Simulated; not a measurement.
Cell and atoms:

```
La H
1.0
     5.65800    0.00000    0.00000
     0.00000    5.65800    0.00000
     0.00000    0.00000    5.65800
La H
4 8
Cartesian
  0.0000 0.0000 0.0000
  0.0000 2.8290 2.8290
  2.8290 0.0000 2.8290
  2.8290 2.8290 0.0000
  1.4145 4.2435 4.2435
  1.4145 1.4145 4.2435
  1.4145 1.4145 1.4145
  1.4145 4.2435 1.4145
  4.2435 4.2435 1.4145
  4.2435 1.4145 1.4145
  4.2435 1.4145 4.2435
  4.2435 4.2435 4.2435
```

Interpret the file: composition, symmetry and coordination.

Answer. The material is LaH2. The atoms follow space group Fm-3m (No. 225); the Bravais lattice is face-centred cubic. The arrangement is known as fluorite (CaF₂ type). It has 12 atoms to the cell (4 La, 8 H). The polyhedra are LaH8 cubes; they share edges. La is linked to eight H in a cubic arrangement at 2.45 Å. Around each H lie four La in a tetrahedral arrangement at 2.45 Å. The bonds build a three-dimensional framework.

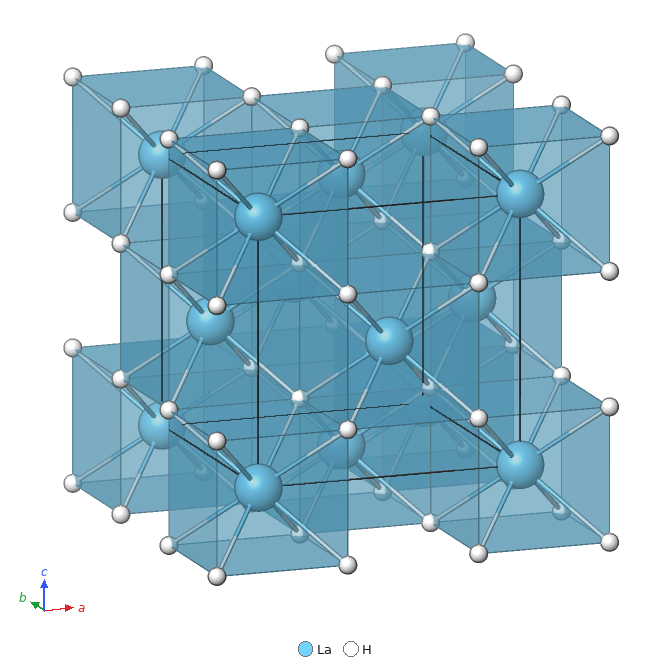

A polyhedral rendering, viewed slightly off an axis. The lines enclose the conventional unit cell; boundary atoms appear with their images. Some atoms of the next cells are drawn as well. Colours: lanthanum blue, hydrogen white.

Source of the structure: a structure as deposited in the Crystallography Open Database. Earlier steps of the study may have refined or changed the cell and positions. An electronic-structure calculation with the program was run on it.

Run time: the run behind this (3 atoms in its input) took 5.7 s (wall time) on one thread (processor not recorded). The program was a development build.
